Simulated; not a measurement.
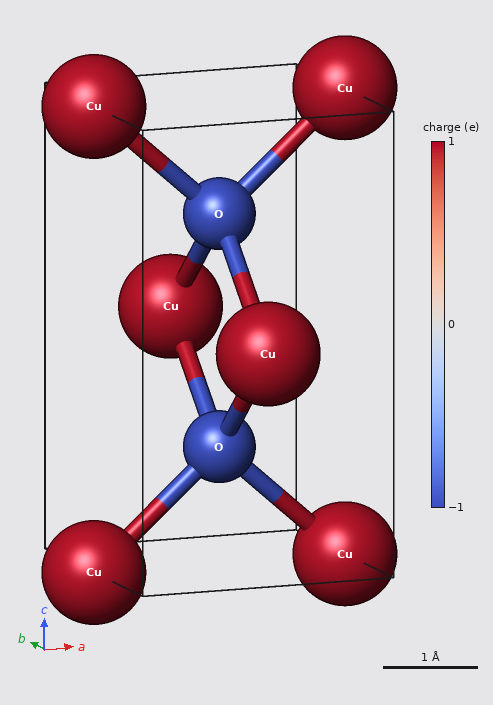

Ball-and-stick drawing of the structure, looking slightly off an axis. One simulation cell is framed, with atoms on its boundary repeated. The atoms of this CuO cell are coloured by their Bader charge.

All computed values are from the program, DFT PBEsol, scalar-relativistic, plane waves, PAW. Settings: plane waves up to 420 eV, k-points on a 16×16×8 grid, Gaussian smearing of 0.1 eV, no spin polarisation.

> Who donates electrons here and who accepts them?

Most positive: Cu; most negative: O. Charges: about Cu +1.0 e; O -1.0 e.

The structure was taken from a structure as deposited in the Crystallography Open Database. Earlier steps of the study may have refined or changed the cell and positions. A calculation with the program used it as input.

Time and hardware: a run of the PBEsol single point behind this (4 atoms in its input) took 85 s on one thread of Intel Xeon 6975P-C (Granite Rapids), with a peak memory of 1.6 GiB. The host was shared, so the time is rough. The program was a development build.
